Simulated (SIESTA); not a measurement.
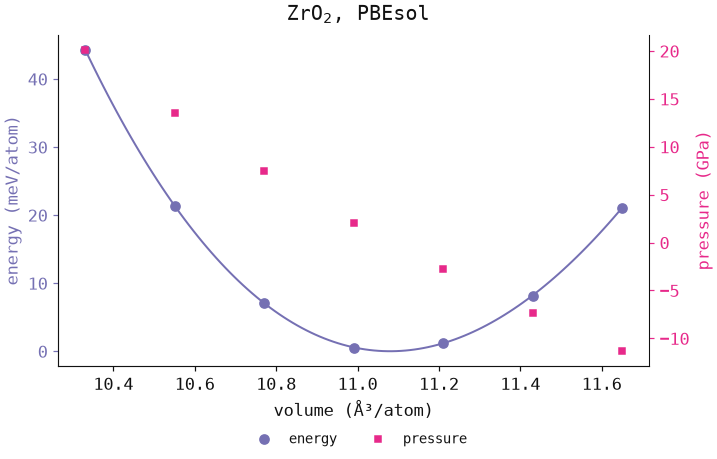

Energy and pressure against volume for ZrO₂, space group Fm-3m (No. 225).

A third-order Birch–Murnaghan fit gives V0 = 11.08 Å³/atom, B0 = 250 GPa and B′ = 3.9. The energy is 44.32 meV/atom at volume 10.33 Å³/atom and 21.04 meV/atom at 11.65 Å³/atom; the lowest computed point is at volume 10.99 Å³/atom (0.54 meV/atom), in a single well. The pressure falls from 20.15 GPa at volume 10.33 Å³/atom to −11.34 GPa at 11.65 Å³/atom, and changes sign near 11.08 Å³/atom.

Method: DFT in numerical atomic orbitals with pseudopotentials, no spin polarisation; energies at scaled volumes of the given cell, shape and fractions fixed, counted from the fit's minimum, third-order Birch-Murnaghan fit (SIESTA 5.4.2). Level: PBEsol.

k mesh 9×9×9; occupations Fermi–Dirac; smearing width 0.05 eV; potentials PseudoDojo 0.4 standard, converted to PSML, two zetas on semicore shells; program settings basis DZP, mesh cutoff 800 Ry.

Cell as given: a = 3.599 Å, b = 3.599 Å, c = 3.599 Å, α = 60.00°, β = 60.00°, γ = 60.00°; 3 atoms.

Note: mulliken charges mean little with such far-reaching orbitals.

A run of the PBEsol equation of state behind this (3 atoms in its input) took 12 min of wall time on one thread of AMD EPYC 7R43 (Zen 3). The host was shared with other jobs.
